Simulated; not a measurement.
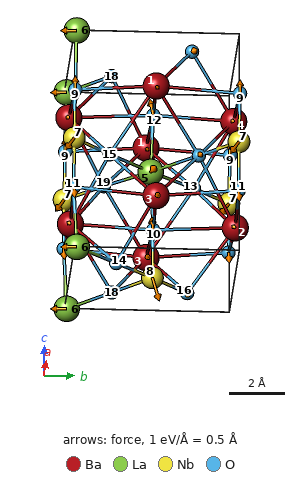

Starting geometry of solid Ba2LaNbO6 (set up in P1) with the computed forces as orange arrows. The picture is a ball-and-stick view of the cell of the calculation, seen from a free direction.

Level of theory: DFT PBEsol, scalar-relativistic, plane waves, PAW. (plane-wave cutoff 420 eV; k-point mesh 2 × 2 × 2; occupations gaussian; smearing width 0.02 eV; mesh shifted by (0.5, 0.5, 0.5); no spin polarisation; atoms relaxed in a fixed cell; force threshold 0.03 eV/Å; at most 25 steps)

Q: What follows when this structure is relaxed?

A: It isn't relaxed: the largest force vector, on a Nb atom, is 2.06 eV/Å. The final displacements have little in common with the starting forces (cosine between the two patterns 0.13). After 8 accepted moves (10 points after the start) the energy has fallen by 49.6 meV per atom. The largest force component goes from 2 to 0.0045 eV/Å. The line search rejected the trial steps at points 7, 9 of the run, counted from 0. The forces were under the threshold at step 6 (counted from 0), but the run went on from there. The largest move is that of an O atom, 0.50 Å roughly along [1 −3 1]. Largest moves by element: O 0.50 Å, Ba 0.18 Å, La 0.08 Å, Nb 0.08 Å. The cell doesn't change. Near-neighbour distances that change, for instance: Ba–O 3.023 → 3.528 Å, Ba–O 3.010 → 3.499 Å, Ba–O 2.987 → 3.462 Å, Ba–O 3.060 → 3.532 Å. Bond angles that change, for instance: La–O–Nb 179.3° → 156.8°, La–O–Nb 176.6° → 156.8°, La–O–Nb 178.2° → 158.7°. The space group (tolerance 0.01 Å) goes from P1 (No. 1) to P2_1/c (No. 14).

Timing: the PBEsol relaxation behind this (20 atoms in its input) took 44 s of wall time on 8 threads of Arm Neoverse V1, with a peak memory of 1 GiB. Launch command: `dft run input.yaml --threads 8 --pin off --max-ram 14336MiB --backend cpu --events-out ev --progress --plain --runs-dir out`. The host was shared with other jobs. The program was a development build.
